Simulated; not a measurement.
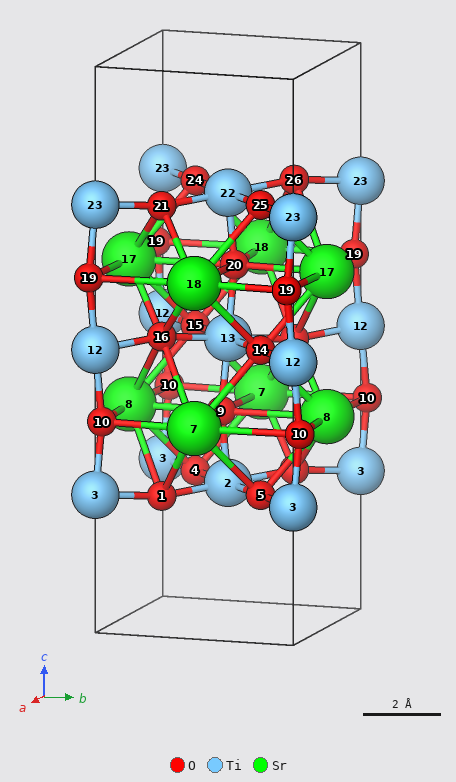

*The structure as given in the input (ball-and-stick view of the cell of the calculation, with the vacuum cut short, seen slightly off an axis; atoms are numbered from 1 in the order of the input). An atom can appear more than once, as a periodic image.*

## Sr2Ti3O8: single-point calculation

- system: Sr2Ti3O8 (slab, 26 atoms in the cell)
- method: DFT PBEsol, scalar-relativistic, plane waves, PAW, no spin polarisation

The structure derives from an entry of the Crystallography Open Database. It belongs to a series of runs on one base structure; here: k mesh: [1, 1, 1]. Figures and captions count atoms from 1; the log counts them from 0 in places.

Input file:
```yaml
crystal:
  lattice:
    - [5.5043380451, 0.0, 0.0]
    - [0.0344432879, 5.5042302799, 0.0]
    - [0.0, 0.0, 23.1424098445]
  atoms:
    - { symbol: O, position: [0.75, 0.25, 0.3240803378] }
    - { symbol: Ti, position: [0.5, 0.5, 0.3323442488] }
    - { symbol: Ti, position: [0.0, 0.0, 0.3323442488] }
    - { symbol: O, position: [0.25, 0.25, 0.3323442488] }
    - { symbol: O, position: [0.75, 0.75, 0.3323442488] }
    - { symbol: O, position: [0.25, 0.75, 0.3406081599] }
    - { symbol: Sr, position: [0.0, 0.5, 0.4161721244] }
    - { symbol: Sr, position: [0.5, 0.0, 0.4161721244] }
    - { symbol: O, position: [0.5246454743, 0.4753545257, 0.4161721244] }
    - { symbol: O, position: [0.9753545257, 0.0246454743, 0.4161721244] }
    - { symbol: O, position: [0.25, 0.75, 0.491736089] }
    - { symbol: Ti, position: [0.0, 0.0, 0.5] }
    - { symbol: Ti, position: [0.5, 0.5, 0.5] }
    - { symbol: O, position: [0.75, 0.75, 0.5] }
    - { symbol: O, position: [0.25, 0.25, 0.5] }
    - { symbol: O, position: [0.75, 0.25, 0.508263911] }
    - { symbol: Sr, position: [0.5, 0.0, 0.5838278756] }
    - { symbol: Sr, position: [0.0, 0.5, 0.5838278756] }
    - { symbol: O, position: [0.0246454743, 0.9753545257, 0.5838278756] }
    - { symbol: O, position: [0.4753545257, 0.5246454743, 0.5838278756] }
    - { symbol: O, position: [0.75, 0.25, 0.6593918401] }
    - { symbol: Ti, position: [0.5, 0.5, 0.6676557512] }
    - { symbol: Ti, position: [0.0, 0.0, 0.6676557512] }
    - { symbol: O, position: [0.25, 0.25, 0.6676557512] }
    - { symbol: O, position: [0.75, 0.75, 0.6676557512] }
    - { symbol: O, position: [0.25, 0.75, 0.6759196622] }
basis:
  ecutwfc: 420
kpoints:
  mp_grid: { grid: [1, 1, 1] }
hamiltonian:
  xc: pbesol
scf:
  occupations: { method: gaussian, width: 0.05 }
output:
  forces: true
  stress: true
  eigenvalues: true
efield:
  axis: 3
  dipole_correction: true
  ramp_width: 0.04
```

Hardware: 4 threads of Intel Xeon (Granite Rapids), 32 GiB of memory available, shared host.

Launched with:
```bash
dft run input.yaml --threads 4 --pin off --max-ram 10240MiB --backend cpu --events-out ev --progress --plain --runs-dir out
```

What the program printed:
```
Engine: dft, x86_64-unknown-linux-gnu
Pseudopotentials: kind: paw
Pseudopotential: O, paw, valence charge 6, recommended cutoff 420 eV (normal), O.paw
Pseudopotential: Ti, paw, valence charge 12, recommended cutoff 420 eV (normal), Ti.paw
Pseudopotential: Sr, paw, valence charge 10, recommended cutoff 420 eV (normal), Sr.paw
Functional definition: PBEsol
  exchange = pbesol_x
  correlation = pbesol_c
Crystal: 26 atoms, lattice volume = 701.149 Å³
Basis set: ecut = 420 eV, 13649 PW (Γ), exchange–correlation on 80×80×320 points (8 copies of the dense FFT grid, shifted against one another)
Bands: 130, of which v1, the nominal top of the filled ones, is band 104 counted from 1 (103 counted from 0)
Symmetry: 4 space group operations
k-points: 1
Non-local potential: O, projectors of the file, l = 0: 2, l = 1: 2, l = 2: 1
Non-local potential: Ti, projectors of the file, l = 0: 3, l = 1: 2, l = 2: 3, l = 3: 1
Non-local potential: Sr, projectors of the file, l = 0: 3, l = 1: 2, l = 2: 2
PAW form: soft (Blöchl's): semilocal exchange-correlation on the pseudo side does not see the compensation charge
PAW frozen core: O, regenerated for the run's functional, and the local potential with it (the file was generated under x = pbe(κ = 0.804, μ = 0.2195149727645171), c = pbe(β = 0.06672455060314922))
PAW frozen core: Ti, regenerated for the run's functional, and the local potential with it (the file was generated under x = pbe(κ = 0.804, μ = 0.2195149727645171), c = pbe(β = 0.06672455060314922))
PAW frozen core: Sr, regenerated for the run's functional, and the local potential with it (the file was generated under x = pbe(κ = 0.804, μ = 0.2195149727645171), c = pbe(β = 0.06672455060314922))
PAW one-centre angular grid: O, 110 points (default); XC on 64 Gauss nodes
PAW one-centre angular grid: Ti, 590 points (default); XC on 64 Gauss nodes
PAW one-centre angular grid: Sr, 110 points (default); XC on 64 Gauss nodes
Initial density: superposition of atomic densities (neutral atoms: chi_scale 0, normalization atom), corrected by the library's trained network
Initial wavefunctions: pseudopotential atomic-orbital guess
Functional: x = pbesol(κ = 0.804, μ = 0.12345679012345678), c = pbesol(β = 0.046)
SCF iter   1: F=—  HF=-37812.929524 eV  |F-HF|=—  |Δ(HF+E_count)|=         —  Δρ=1.39e-2  dr2=1.30e0  ethr=1.77e-3  p=0.000 e·Å  D=2.63e-13 V/Å  ΔV_dip=-0.00 eV  dr2_dipole=4.95e-8  V_vac-E_F(+/−)=4.26/4.26 eV  ⟨swp⟩=8.0  Hψ=655  notcnv=0  defer=1
efield: sawtooth ramp at fractional position 0.9800 (placed from the atoms, in the widest stretch of the axis that holds none; the zero of the levels goes with the place), width 0.0400; the density the first Hamiltonian is built on has a dipole p = 0.000 e·Å; the dipole correction subtracts the counter field D = 2.63e-13 V/Å, which shifts the + side's vacuum level by -0.00 eV against the − side's; the planar-averaged density in the ramp window peaks in size at 1.0e-5 e/Å³
preconditioner: auto → Resta (q_TF=auto, 2.228 Å⁻¹)  ε∞=3.7  [insulator: Δε(μ)=0.770 eV  Ē_g=10.542 eV  σ=0.050 eV  W_gap=1.00  n_scr=120 (ndim 8)  ℏωp=17.3 eV  f_vac=0.537  D(μ)=0.00/eV (n_scr^D=0)  ε∞_Penn≈3.7  vacuum switching on, ρ_ref=8.1e-3 e/Å³]
SCF iter   2: F=—  HF=-37812.815753 eV  |F-HF|=—  |Δ(HF+E_count)|=   1.14e-1  Δρ=1.36e-2  dr2=1.17e0  ethr=6.25e-4  p=0.000 e·Å  D=2.21e-5 V/Å  ΔV_dip=-0.00 eV  dr2_dipole=4.20e-7  V_vac-E_F(+/−)=4.20/4.20 eV  ⟨swp⟩=3.0  Hψ=258  notcnv=0  defer=19
preconditioner: auto → LDOS  [insulator: Δε(μ)=0.212 eV  Ē_g=10.101 eV  σ=0.050 eV  W_gap=1.00  n_scr=120 (ndim 8)  ℏωp=17.3 eV  f_vac=0.537  D(μ)=0.52/eV (n_scr^D=2)  ε∞_Penn≈3.9  β→1.0]
SCF iter   3: F=—  HF=-37812.685344 eV  |F-HF|=—  |Δ(HF+E_count)|=   1.30e-1  Δρ=3.80e-3  dr2=9.10e-2  ethr=5.65e-4  p=0.000 e·Å  D=7.12e-6 V/Å  ΔV_dip=-0.00 eV  dr2_dipole=1.41e-8  V_vac-E_F(+/−)=4.30/4.31 eV  ⟨swp⟩=2.0  Hψ=164  notcnv=0  defer=19
SCF iter   4: F=—  HF=-37812.688682 eV  |F-HF|=—  |Δ(HF+E_count)|=   3.34e-3  Δρ=2.92e-3  dr2=7.83e-2  ethr=4.37e-5  p=-0.000 e·Å  D=-8.65e-5 V/Å  ΔV_dip=0.00 eV  dr2_dipole=1.62e-6  V_vac-E_F(+/−)=4.39/4.39 eV  ⟨swp⟩=2.0  Hψ=233  notcnv=0  defer=19
SCF iter   5: F=—  HF=-37812.673189 eV  |F-HF|=—  |Δ(HF+E_count)|=   1.55e-2  Δρ=5.22e-4  dr2=1.62e-3  ethr=3.76e-5  p=0.000 e·Å  D=2.95e-5 V/Å  ΔV_dip=-0.00 eV  dr2_dipole=2.12e-7  V_vac-E_F(+/−)=4.32/4.33 eV  ⟨swp⟩=2.0  Hψ=162  notcnv=0  defer=19
SCF iter   6: F=—  HF=-37812.673223 eV  |F-HF|=—  |Δ(HF+E_count)|=   3.40e-5  Δρ=2.96e-4  dr2=7.63e-4  ethr=7.81e-7  p=-0.000 e·Å  D=-2.57e-5 V/Å  ΔV_dip=0.00 eV  dr2_dipole=1.20e-7  V_vac-E_F(+/−)=4.34/4.34 eV  ⟨swp⟩=2.0  Hψ=247  notcnv=0  defer=19
SCF iter   7: F=—  HF=-37812.673146 eV  |F-HF|=—  |Δ(HF+E_count)|=   7.73e-5  Δρ=8.57e-5  dr2=4.10e-5  ethr=3.67e-7  p=-0.000 e·Å  D=-2.92e-6 V/Å  ΔV_dip=0.00 eV  dr2_dipole=7.87e-10  V_vac-E_F(+/−)=4.33/4.33 eV  ⟨swp⟩=2.0  Hψ=159  notcnv=0  defer=19
SCF iter   8: F=—  HF=-37812.673174 eV  |F-HF|=—  |Δ(HF+E_count)|=   2.82e-5  Δρ=5.03e-5  dr2=1.90e-5  ethr=1.97e-8  p=0.000 e·Å  D=3.88e-6 V/Å  ΔV_dip=-0.00 eV  dr2_dipole=3.16e-9  V_vac-E_F(+/−)=4.33/4.33 eV  ⟨swp⟩=2.0  Hψ=196  notcnv=0  defer=19
SCF iter   9: F=—  HF=-37812.673177 eV  |F-HF|=—  |Δ(HF+E_count)|=   2.89e-6  Δρ=2.09e-5  dr2=2.90e-6  ethr=9.12e-9  p=-0.000 e·Å  D=-5.77e-7 V/Å  ΔV_dip=0.00 eV  dr2_dipole=2.89e-11  V_vac-E_F(+/−)=4.33/4.33 eV  ⟨swp⟩=2.0  Hψ=186  notcnv=0  defer=19
SCF iter  10: F=—  HF=-37812.673178 eV  |F-HF|=—  |Δ(HF+E_count)|=   1.52e-6  Δρ=8.35e-6  dr2=3.45e-7  ethr=1.39e-9  p=-0.000 e·Å  D=-6.43e-7 V/Å  ΔV_dip=0.00 eV  dr2_dipole=6.86e-11  V_vac-E_F(+/−)=4.33/4.33 eV  ⟨swp⟩=2.0  Hψ=158  notcnv=0  defer=19
SCF iter  11: F=—  HF=-37812.673179 eV  |F-HF|=—  |Δ(HF+E_count)|=   6.37e-7  Δρ=5.00e-6  dr2=1.50e-7  ethr=4.81e-11  p=0.000 e·Å  D=1.50e-7 V/Å  ΔV_dip=-0.00 eV  dr2_dipole=1.24e-11  V_vac-E_F(+/−)=4.33/4.33 eV  ⟨swp⟩=15.0  Hψ=803  notcnv=0
SCF iter  12: F=-37812.673179 eV  HF=-37812.673179 eV  |F-HF|=4.44e-8  |Δ(HF+E_count)|=   2.04e-7  Δρ=3.13e-6  dr2=4.81e-8  ethr=4.81e-11  p=0.000 e·Å  D=9.97e-8 V/Å  ΔV_dip=-0.00 eV  dr2_dipole=2.76e-12  V_vac-E_F(+/−)=4.33/4.33 eV  ⟨swp⟩=7.0  Hψ=409  notcnv=0
SCF 1 converged in 12 iterations: F = -37812.673179 eV  dr2 = 4.81e-8
  greatest PAW one-centre occupation: 0.999 electrons in one spin orbital (limit 2), on the Ti atom at site 12 (counted from 0), in its partial waves of l = 0
```

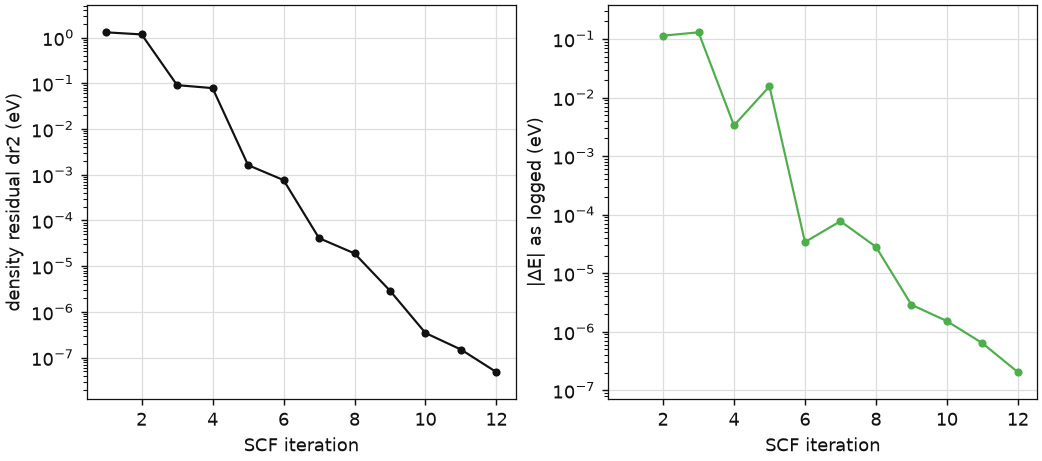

*Convergence of the self-consistent field: density residual dr2 and size of the energy change against the SCF iteration.*

The residual falls at every step.

```
SCF converged after 12 iterations
Free energy (F): -37812.673179 eV
Harris-Foulkes:  -37812.673179 eV  (|F-HF|=4.44e-8)
Internal energy: -37812.673179 eV  (E = F + TS)
E sigma→0 (E₀):  -37812.673179 eV
Entropy (-TS):   -0.000000 eV (-0.000 meV/atom)
Fermi energy:    2.180717 eV
Dipole field:    D = -0.000001 V/Å  (p = -0.000004 e·Å, saw-weighted, corrected)
Work function:   Φ+ = 4.3277 eV   Φ− = 4.3276 eV
Levels:          The Fermi level and band energies are counted from a zero that moves with the ramp; work functions are not
--- Per-component energies (eV) ---
  E_band       = -2996.723252
  E_kinetic    = 5423.531043
  E_local      = -174897.356927  (includes V_loc(G=0)·N_el)
  E_nonlocal   = 1610.469640
  E_hartree    = 84741.696910
  E_xc         = -2441.936565
  E_vxc        = -2883.240783  (∫ρ·V_xc dr)
  E_paw        = -19134.061948  (= ΣΔE_a)
  E_vpaw       = -1733.582526  (= ΣTr[D̂ρ^β])
  E_aug_tail   = 0.040499  (compensation charges beyond the density's cutoff)
  E_efield     = 0.000000  (sawtooth field / dipole correction)
  E_vefield    = 0.000000  (∫n·V_field dr)
  E_ewald      = 66883.005868
  E_core_change = 1.938302  (= ΣΔE_core)
  E_smearing   = -0.000000  (= −TS)
  E_closure    = 0.000000  (closes the sum)
  Σ components = -37812.673179   (vs F -37812.673179, Δ=0.00e0)
--- Forces (eV/Å), atoms counted from 1 ---
  atom   1  O     -0.00000000    -0.00000000    -0.81894282
  atom   2  Ti     0.84157065    -0.84685335     2.59152021
  atom   3  Ti    -0.84157065     0.84685335     2.59152021
  atom   4  O     -0.00000000     0.00000000     0.09952740
  atom   5  O      0.00000000     0.00000000     0.09952740
  atom   6  O      0.00000000     0.00000000     0.55268960
  atom   7  Sr     0.20575515     0.20447164    -0.86805500
  atom   8  Sr    -0.20575515    -0.20447164    -0.86805500
  atom   9  O      0.10293726    -0.10358341    -0.96455978
  atom  10  O     -0.10293726     0.10358341    -0.96455978
  atom  11  O      0.00000000    -0.00000000    -0.79873144
  atom  12  Ti    -0.00000010     0.00000010    -0.00000308
  atom  13  Ti     0.00000010    -0.00000010    -0.00000308
  atom  14  O      0.00000000     0.00000000     0.00000068
  atom  15  O      0.00000000     0.00000000     0.00000068
  atom  16  O      0.00000000     0.00000000     0.79873297
  atom  17  Sr     0.20575499     0.20447149     0.86805401
  atom  18  Sr    -0.20575499    -0.20447149     0.86805401
  atom  19  O      0.10293740    -0.10358355     0.96456544
  atom  20  O     -0.10293740     0.10358355     0.96456544
  atom  21  O      0.00000000    -0.00000000    -0.55268802
  atom  22  Ti    -0.84157044     0.84685313    -2.59152403
  atom  23  Ti     0.84157044    -0.84685313    -2.59152403
  atom  24  O     -0.00000000    -0.00000000    -0.09952521
  atom  25  O      0.00000000    -0.00000000    -0.09952521
  atom  26  O     -0.00000000     0.00000000     0.81894444
  max |Σ_I F_I| component: 6.01e-6 eV/Å
--- Stress (GPa, compression-positive) ---
        3.058340       0.119984       0.000000
        0.119984       3.056838      -0.000000
        0.000000      -0.000000      -5.635772
  P = ⅓ Tr σ = 0.1598 GPa (1.598 kbar)
--- Band table (eV) ---
  k-point 0: bands = ["-55.7793", "-55.7792", "-55.7769", "-55.7768", "-55.7748", "-55.7722", "-32.2392", "-32.2187", "-32.2041", "-32.1911", "-32.1862", "-32.1776", "-32.1720", "-32.1550", "-32.1379", "-32.1336", "-32.1114", "-32.1114", "-32.1096", "-32.1011", "-32.0758", "-32.0750", "-32.0547", "-32.0546", "-31.5494", "-31.5232", "-31.5083", "-31.4976", "-16.5594", "-15.9862", "-15.9034", "-15.8104", "-15.5464", "-15.5400", "-15.4583", "-15.3891", "-15.3473", "-15.2630", "-14.7587", "-14.7172", "-14.6063", "-14.4212", "-14.3203", "-14.2439", "-13.7603", "-13.6047", "-13.5773", "-13.5681", "-13.5478", "-13.5468", "-13.5057", "-13.3977", "-13.2871", "-13.2176", "-13.1207", "-13.0149", "-3.7415", "-3.4669", "-3.4383", "-3.3689", "-3.2881", "-3.0866", "-3.0486", "-2.9382", "-2.9363", "-2.7848", "-2.7693", "-2.4981", "-2.4905", "-2.3696", "-2.0813", "-1.9954", "-1.9904", "-1.9466", "-1.9032", "-1.6800", "-1.6315", "-1.5232", "-1.5144", "-1.3181", "-1.2558", "-1.1444", "-0.9243", "-0.7157", "-0.6784", "-0.6541", "-0.3812", "-0.3531", "-0.2726", "0.0142", "0.0338", "0.0567", "0.3717", "0.3797", "0.4625", "0.6319", "0.7200", "0.9411", "1.1045", "1.1184", "1.1481", "1.1627", "1.9632", "1.9865", "2.3748", "2.5122", "2.5493", "2.7486", "2.7550", "3.1366", "3.1488", "3.8786", "3.8863", "3.9260", "4.3856", "4.4224", "4.4913", "4.6190", "4.6505", "4.6890", "4.7251", "4.8552", "4.8633", "4.9738", "5.0355", "5.1319", "5.1442", "5.2478", "5.2670", "5.8803"]
```

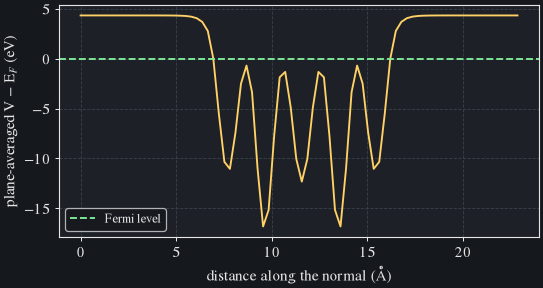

*Plane average of the electrostatic potential energy of an electron across the cell, from the Fermi level.*

The vacuum level lies 4.33 eV above the Fermi level.

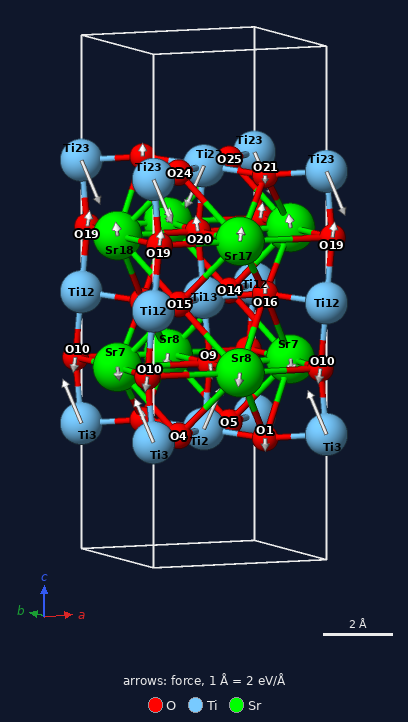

*Forces on the atoms as white arrows (ball-and-stick view of the cell of the calculation, with the vacuum cut short, seen slightly off an axis; atoms are numbered from 1 in the order of the input); the smallest are left out.*

The largest act on Ti2, Ti3, Ti22, Ti23 (2.85 eV/Å); O9, O10, O19, O20 (0.98 eV/Å); all 4 Sr atoms (0.92 eV/Å). 

Key numbers:

```json
{"quantity": "outcome", "value": "converged"}
{"quantity": "electrons treated", "value": "208"}
{"quantity": "free energy", "value": "−37812.6732 eV"}
{"quantity": "vacuum level above the Fermi level, top face", "value": "4.33 eV"}
{"quantity": "vacuum level above the Fermi level, bottom face", "value": "4.33 eV"}
{"quantity": "Fermi energy", "value": "2.181 eV"}
{"quantity": "gap on the k-point mesh", "value": "0.39 eV"}
{"quantity": "vacuum level above the Fermi level (upper face)", "value": "4.33 eV"}
{"quantity": "largest force (length of the vector)", "value": "2.853 eV/Å"}
{"quantity": "wall time", "value": "2.2 s (CPU time 7.3 s)"}
{"quantity": "peak memory", "value": "0.76 GiB"}
```

Remarks:

The mesh needn't hold the band edges, so the true gap of this method can differ. The k-point mesh may be coarse for a cell of this size, so the results may not be converged.
